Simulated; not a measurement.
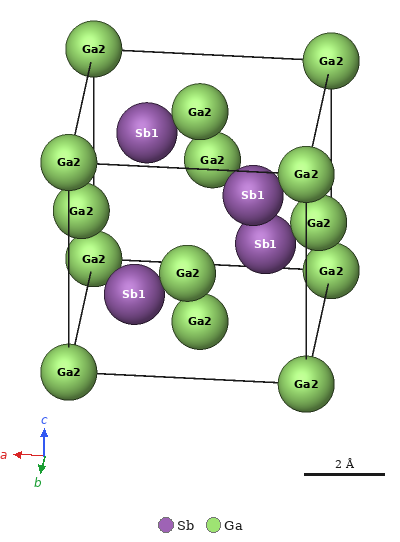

The structure as given in the input (spheres-only view of the cell 4 times as large as that of the calculation, set on its symmetry axes, seen at an oblique angle; atoms are numbered from 1 in the order of the input).

# Two runs on GaSb

System: GaSb (2 atoms in the cell).
Method of run A: Kohn-Sham DFT of a periodic cell, r2SCAN, built-in PAW, no spin polarisation.

The structure derives from an entry of the Crystallography Open Database. Text and figures count atoms from 1; the logs count them from 0 in places.

## Input, run A
```yaml
crystal:
  lattice:
    - [0.0, 2.9965539066, 2.9965539066]
    - [2.9965539066, 0.0, 2.9965539066]
    - [2.9965539066, 2.9965539066, 0.0]
  atoms:
    - { symbol: Sb, position: [0.75, 0.75, 0.75] }
    - { symbol: Ga, position: [0.0, 0.0, 0.0] }
hamiltonian:
  xc: r2scan
  pseudopotentials: { kind: paw }
kpoints:
  mp_grid: { grid: [8, 8, 8] }
scf:
  occupations: { method: fermi_dirac, width: 0.05 }
output:
  forces: true
  stress: true
  eigenvalues: true
```

Command:
```bash
dft run input.yaml --threads 2 --pin off --max-ram 5120MiB --backend cpu --events-out ev --progress --plain --runs-dir out
```

Hardware: 2 threads of Arm Neoverse V2, 256 GiB of memory available, shared host.

## Output, shortened to warnings, some set-up lines, iterations and results (run A)
```
Basis set: ecut = 500 eV, 1363 PW (Γ), exchange–correlation on 128×128×128 points (64 copies of the dense FFT grid, shifted against one another)
Symmetry: 24 space group operations
k-points: 29 of 512 (time reversal used)
Initial density: superposition of atomic densities (neutral atoms: chi_scale 0, normalization atom), corrected by the library's trained network
[...]
SCF iter   1: F=—  HF=-10289.801160 eV  |F-HF|=—  |Δ(HF+E_count)|=         —  Δρ=7.85e-3  dr2=1.46e-2  dr2_τ=4.19e-3  ethr=1.77e-3  ⟨swp⟩=6.2  Hψ=2757  notcnv=0
SCF iter   2: F=—  HF=-10289.812747 eV  |F-HF|=—  |Δ(HF+E_count)|=   1.16e-2  Δρ=1.99e-3  dr2=1.86e-3  dr2_τ=4.05e-5  ethr=5.21e-5  ⟨swp⟩=2.1  Hψ=1134  notcnv=0
SCF iter   3: F=—  HF=-10289.811968 eV  |F-HF|=—  |Δ(HF+E_count)|=   7.79e-4  Δρ=1.62e-3  dr2=4.47e-4  dr2_τ=6.66e-6  ethr=6.64e-6  ⟨swp⟩=2.0  Hψ=849  notcnv=0
SCF iter   4: F=—  HF=-10289.812207 eV  |F-HF|=—  |Δ(HF+E_count)|=   2.39e-4  Δρ=2.35e-4  dr2=1.23e-5  dr2_τ=5.90e-7  ethr=1.59e-6  ⟨swp⟩=2.8  Hψ=658  notcnv=0
SCF iter   5: F=—  HF=-10289.812200 eV  |F-HF|=—  |Δ(HF+E_count)|=   6.90e-6  Δρ=3.31e-5  dr2=7.84e-7  dr2_τ=6.59e-9  ethr=4.38e-8  ⟨swp⟩=2.0  Hψ=928  notcnv=0
SCF iter   6: F=-10289.812200 eV  HF=-10289.812200 eV  |F-HF|=9.39e-9  |Δ(HF+E_count)|=   2.06e-7  Δρ=9.25e-6  dr2=3.03e-8  dr2_τ=4.13e-10  ethr=3.57e-10  ⟨swp⟩=6.8  Hψ=2612  …
SCF 1 converged in 6 iterations: F = -10289.812200 eV  dr2 = 3.03e-8
SCF converged after 6 iterations
Free energy (F): -10289.812200 eV
Harris-Foulkes:  -10289.812200 eV  (|F-HF|=9.39e-9)
Internal energy: -10289.812197 eV  (E = F + TS)
E sigma→0 (E₀):  -10289.812198 eV
Entropy (-TS):   -0.000003 eV (-0.002 meV/atom)
Fermi energy:    8.771483 eV
--- Per-component energies (eV) ---
  E_band       = -260.228442
  E_kinetic    = 323.330002
  E_local      = -3833.593279  (includes V_loc(G=0)·N_el)
  E_nonlocal   = 790.364731
  E_hartree    = 1772.772137
  E_xc         = -190.257788
  E_vxc        = -163.050244  (∫ρ·V_xc dr)
  E_paw        = -6606.390254  (= ΣΔE_a)
  E_vpaw       = -932.914867  (= ΣTr[D̂ρ^β])
  E_aug_tail   = -0.000039  (compensation charges beyond the density's cutoff)
  E_vtau       = 10.100326  (kinetic-family band-sum trace: ∫τ·v_τ [+ j·A + Jᵃ·Aᵃ] dr)
  E_ewald      = -2545.890673
  E_core_change = -0.147033  (= ΣΔE_core)
  E_smearing   = -0.000003  (= −TS)
  E_closure    = -0.000000  (closes the sum)
  Σ components = -10289.812200   (vs F -10289.812200, Δ=0.00e0)
--- Forces (eV/Å), atoms counted from 1 ---
  atom   1  Sb     0.00000000    -0.00000000     0.00000000
  atom   2  Ga    -0.00000000     0.00000000    -0.00000000
  max |Σ_I F_I| component: 5.55e-17 eV/Å
--- Stress (GPa, compression-positive) ---
        4.315731      -0.000000      -0.000000
       -0.000000       4.315731       0.000000
       -0.000000       0.000000       4.315731
  P = ⅓ Tr σ = 4.3157 GPa (43.157 kbar)
```

For run B the input was changed thus:
```diff
-  xc: r2scan
-  pseudopotentials: { kind: paw }
+  xc: pbe
+  pseudopotentials: { kind: paw, partial_waves: polarizable }
```

How does run B compare with run A?

The total energies belong to different models, so their difference says nothing on which is more stable or more accurate. The gap on the mesh goes from 0.85 to 0.48 eV. The pressure goes from 4.32 to 6.26 GPa. The functional changes from r2SCAN to PBE. The number of SCF iterations is the same. The default cutoff goes from 500 to 420 eV with the change. The plane waves at Γ go from 1363 to 1067.

## Output, shortened to warnings, some set-up lines, iterations and results (run B)
```
Basis set: ecut = 420 eV, 1067 PW (Γ), exchange–correlation on 60×60×60 points (8 copies of the dense FFT grid, shifted against one another)
Symmetry: 24 space group operations
k-points: 29 of 512 (time reversal used)
Initial density: superposition of atomic densities (neutral atoms: chi_scale 0, normalization atom), corrected by the library's trained network
[...]
SCF iter   1: F=—  HF=-10267.726458 eV  |F-HF|=—  |Δ(HF+E_count)|=         —  Δρ=1.36e-3  dr2=1.30e-3  ethr=1.77e-3  ⟨swp⟩=6.2  Hψ=2721  notcnv=0
SCF iter   2: F=—  HF=-10267.724974 eV  |F-HF|=—  |Δ(HF+E_count)|=   1.48e-3  Δρ=6.94e-4  dr2=2.47e-4  ethr=4.64e-6  ⟨swp⟩=2.1  Hψ=1093  notcnv=0
SCF iter   3: F=—  HF=-10267.724941 eV  |F-HF|=—  |Δ(HF+E_count)|=   3.35e-5  Δρ=2.49e-4  dr2=3.84e-5  ethr=8.81e-7  ⟨swp⟩=2.0  Hψ=783  notcnv=0
SCF iter   4: F=—  HF=-10267.724972 eV  |F-HF|=—  |Δ(HF+E_count)|=   3.12e-5  Δρ=1.30e-4  dr2=9.85e-6  ethr=1.37e-7  ⟨swp⟩=2.0  Hψ=626  notcnv=0
SCF iter   5: F=—  HF=-10267.724981 eV  |F-HF|=—  |Δ(HF+E_count)|=   9.65e-6  Δρ=4.25e-5  dr2=1.04e-6  ethr=3.52e-8  ⟨swp⟩=2.5  Hψ=753  notcnv=0
SCF iter   6: F=-10267.724982 eV  HF=-10267.724982 eV  |F-HF|=2.26e-8  |Δ(HF+E_count)|=   5.90e-7  Δρ=1.18e-5  dr2=4.41e-8  ethr=3.57e-10  ⟨swp⟩=4.1  Hψ=2286  notcnv=0
SCF 1 converged in 6 iterations: F = -10267.724982 eV  dr2 = 4.41e-8
SCF converged after 6 iterations
Free energy (F): -10267.724982 eV
Harris-Foulkes:  -10267.724982 eV  (|F-HF|=2.26e-8)
Internal energy: -10267.724927 eV  (E = F + TS)
E sigma→0 (E₀):  -10267.724954 eV
Entropy (-TS):   -0.000055 eV (-0.028 meV/atom)
Fermi energy:    8.789424 eV
--- Per-component energies (eV) ---
  E_band       = -241.636011
  E_kinetic    = 324.850467
  E_local      = -3830.231079  (includes V_loc(G=0)·N_el)
  E_nonlocal   = 787.369266
  E_hartree    = 1769.196325
  E_xc         = -208.264830
  E_vxc        = -155.255848  (∫ρ·V_xc dr)
  E_paw        = -6564.754296  (= ΣΔE_a)
  E_vpaw       = -906.749557  (= ΣTr[D̂ρ^β])
  E_aug_tail   = -0.000106  (compensation charges beyond the density's cutoff)
  E_ewald      = -2545.890673
  E_smearing   = -0.000055  (= −TS)
  E_closure    = 0.000000  (closes the sum)
  Σ components = -10267.724982   (vs F -10267.724982, Δ=0.00e0)
--- Forces (eV/Å), atoms counted from 1 ---
  atom   1  Sb     0.00000000    -0.00000000    -0.00000000
  atom   2  Ga    -0.00000000     0.00000000     0.00000000
  max |Σ_I F_I| component: 1.27e-17 eV/Å
--- Stress (GPa, compression-positive) ---
        6.259617       0.000000      -0.000000
        0.000000       6.259617       0.000000
       -0.000000       0.000000       6.259617
  P = ⅓ Tr σ = 6.2596 GPa (62.596 kbar)
```

## The two runs side by side

| quantity | run A | run B |
| --- | --- | --- |
| outcome | converged | converged |
| free energy per atom (eV) | −5144.9061 | −5133.8625 |
| gap on the mesh (eV) | 0.85 | 0.48 |
| pressure (GPa) | 4.32 | 6.26 |
| largest force (eV/Å) | 0.000 | 0.000 |
| SCF iterations | 6 | 6 |
| irreducible k-points | 29 | 29 |
| plane waves at Γ | 1363 | 1067 |
| wall time (shared host) | 3.9 s | 1.6 s |

For run B: The cell is under a pressure of 6.3 GPa at this level, so it is not at its volume of zero pressure.
